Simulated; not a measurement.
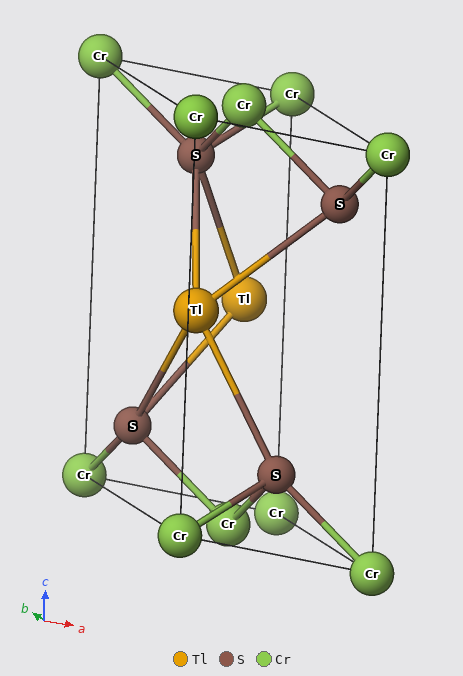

Structure drawing (ball-and-stick), viewed slightly off an axis. The parallelepiped is the cell (the run's own, in a reduced setting).

```cif
data_structure
_symmetry_space_group_name_H-M 'P 1'
_symmetry_Int_Tables_number 1
_cell_length_a 3.5087
_cell_length_b 6.0773
_cell_length_c 7.5240
_cell_angle_alpha 97.737
_cell_angle_beta 103.484
_cell_angle_gamma 90.000
_cell_volume 154.51
loop_
_atom_site_label
_atom_site_type_symbol
_atom_site_fract_x
_atom_site_fract_y
_atom_site_fract_z
_atom_site_occupancy
Tl1 Tl 0.74995 0.91665 0.49990 1
Tl2 Tl 0.24995 0.41665 0.49990 1
S1 S 0.41500 0.80500 0.83000 1
S2 S 0.91500 0.30500 0.83000 1
Cr1 Cr 0.00000 0.00000 0.00000 1
Cr2 Cr 0.50000 0.50000 0.00000 1
S3 S 0.08500 0.69500 0.17000 1
S4 S 0.58500 0.19500 0.17000 1
```

Run with DFT, PAW plane waves, r2SCAN and these settings: a cutoff energy of 500 eV, k-points about 0.35 Å⁻¹ apart, Gaussian smearing of 0.042 eV, collinear spins.

Describe the magnetic solution.

Answer. In the lowest state found: ferromagnetic (within this cell). Site moments: 2 Cr +2.7 μB. The net spin moment of the whole cell is 6.0 μB, including what lies between the atoms and on sites without an arrow.

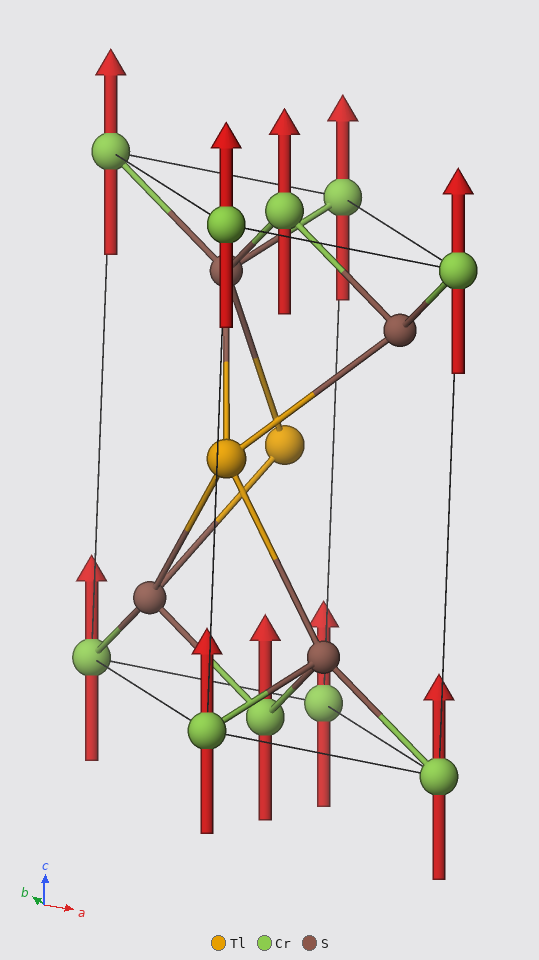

Arrows are the site magnetic moments above 0.25 μB (those induced on non-metal atoms are left out); longer means larger, and red and blue are up and down (without spin-orbit coupling the axis itself is arbitrary).

About the cell: it is a structure as deposited in the Crystallography Open Database, scaled to 97.5 % of the listed volume, and it is unrelaxed. The program was used for an electronic-structure calculation on it.

At this level of theory the cell isn't at rest (compressed, at 7 GPa and force components up to 0.7 eV/Å), so its distances can differ from those at equilibrium, the more so the softer the solid, and its magnetic state may change on relaxation.

The run behind this (8 atoms in its input) took 3.8 min (wall time) on one thread (processor not recorded). The program was a development build.
